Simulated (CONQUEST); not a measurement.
## Energy of K along an even scaling of the cell

System: K (2 atoms in the cell).
Method: Kohn-Sham DFT of a periodic cell, PBE, PseudoDojo NC PBE, no spin polarisation (CONQUEST 1.3).

The 7 runs differ only in the geometry, by an even scaling of the cell at fixed fractional positions. The structure derives from a Materials Project entry.

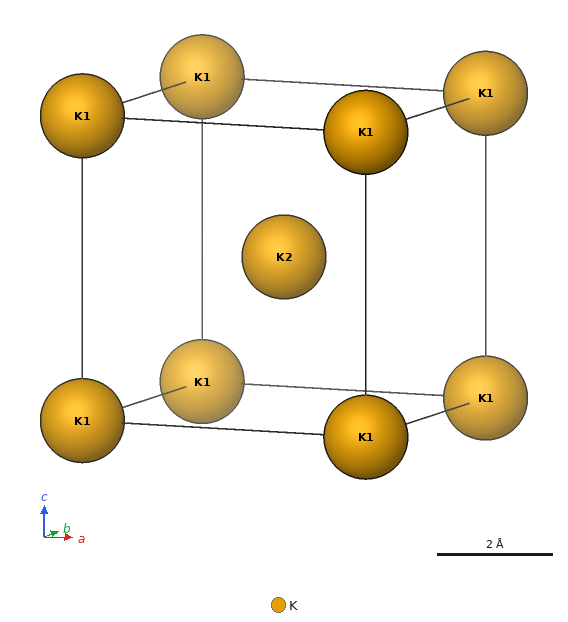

Figure 1. The structure of run 4 (ball-and-stick view of the cell of the calculation, seen slightly off an axis; atoms are numbered from 1 in the order of the input).

## Input of run 4
```
IO.Title K
IO.Coordinates coords.dat
IO.FractionalAtomicCoords T
IO.Iprint 2
IO.Iprint_init 1
General.NumberOfSpecies 1
General.PseudopotentialType hamann
AtomMove.TypeOfRun static
AtomMove.FullStress T
Grid.PointsAlongX 60
Grid.PointsAlongY 60
Grid.PointsAlongZ 60
DM.SolutionMethod diagon
Diag.MPMesh T
Diag.GammaCentred T
Diag.MPMeshX 5
Diag.MPMeshY 5
Diag.MPMeshZ 5
Diag.kT 0.00183747
minE.SCTolerance 1e-6
SC.MaxIters 100
IO.AtomChargeOutput T
%block ChemicalSpeciesLabel
1 39.100 K
%endblock
```

Command:
```bash
Conquest
```

Lattice vectors (Å) and fractional positions of run 4:
```
   5.395117    0.000000    0.000000
   0.000000    5.395117    0.000000
   0.000000    0.000000    5.395117
K   0.000000  0.000000  0.000000
K   0.500000  0.500000  0.500000
```

Run 5 has the same physical settings and fractional positions; its lattice vectors (Å) are:
```
   5.430847    0.000000    0.000000
   0.000000    5.430847    0.000000
   0.000000    0.000000    5.430847
```

## Results, with one run withheld

```tsv
run	volume per atom (Å³)	free energy per atom, from the lowest run given (meV)	pressure (GPa)
1	73.807	0.72	0.11
2	75.378	0.00	0.02
3	76.948	0.17	−0.06
4	78.519	0.91	−0.10
5	80.089	?	?
6	81.659	4.33	−0.20
7	83.230	6.74	−0.28
```

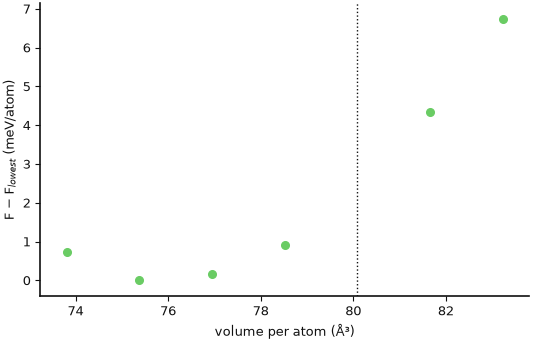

Figure 2. Free energy per atom of the runs given; the dotted line marks run 5.

Estimate the energy of run 5 from the others.

A cubic polynomial in V^(−2/3) (the Birch–Murnaghan form), fitted to the 6 runs given, misses them by at most 0.04 meV per atom. With x = V^(−2/3) − 0.05471 Å⁻², it reads F = 0.68808 − 1339.5 x + 6.1881e+05 x² + 8.5948e+06 x³ (meV per atom). At run 5 it gives 2.36 meV per atom, and the run itself gives 2.37. The slope of the fit gives a pressure −dF/dV of −0.17 GPa there, and the run prints −0.19 GPa. The fit has its minimum at 75.930 Å³ per atom, where V d²F/dV² gives 3.77 GPa: the bulk modulus at this level, since symmetry fixes the shape and the positions.

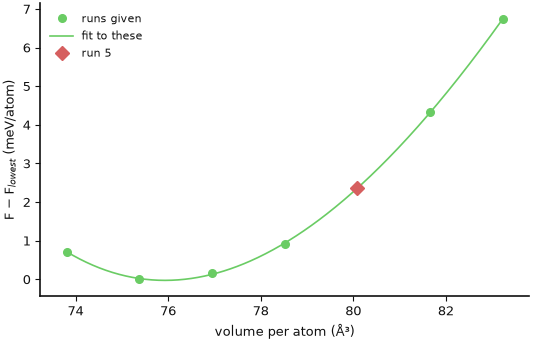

Figure 3. The fit and the withheld run.

## Some lines of the output (run 5)
```
[...]
          DFT Total Energy                 :       -60.095683714161140 Ha
          Free Energy (E-TS)               :       -60.097273150715864 Ha
          DFT Total Energy                 :       -60.096326906006794 Ha
          Free Energy (E-TS)               :       -60.097022768420381 Ha
          DFT Total Energy                 :       -60.096410637473284 Ha
          Free Energy (E-TS)               :       -60.097023699479458 Ha
          DFT Total Energy                 :       -60.096410528689120 Ha
          Free Energy (E-TS)               :       -60.097023994937061 Ha
          DFT Total Energy                 :       -60.096410828157772 Ha
          Free Energy (E-TS)               :       -60.097023603090129 Ha
          DFT Total Energy                 :       -60.096410432171922 Ha
      | Free Energy as E-TS      =       -60.097023603090129 Ha
      |* DFT total energy        =       -60.096410432171922 Ha
    force: Average pressure:     -0.19031521 GPa
```

Notes: With a small basis of atomic orbitals these values can differ much from converged plane-wave results.

Timing: 7 timed runs behind this (PBE equation of state) needed 34 to 41 s of wall time each (median 37 s), on one thread of Intel Xeon 6975P-C (Granite Rapids). The hosts were shared with other jobs, which can slow a run.
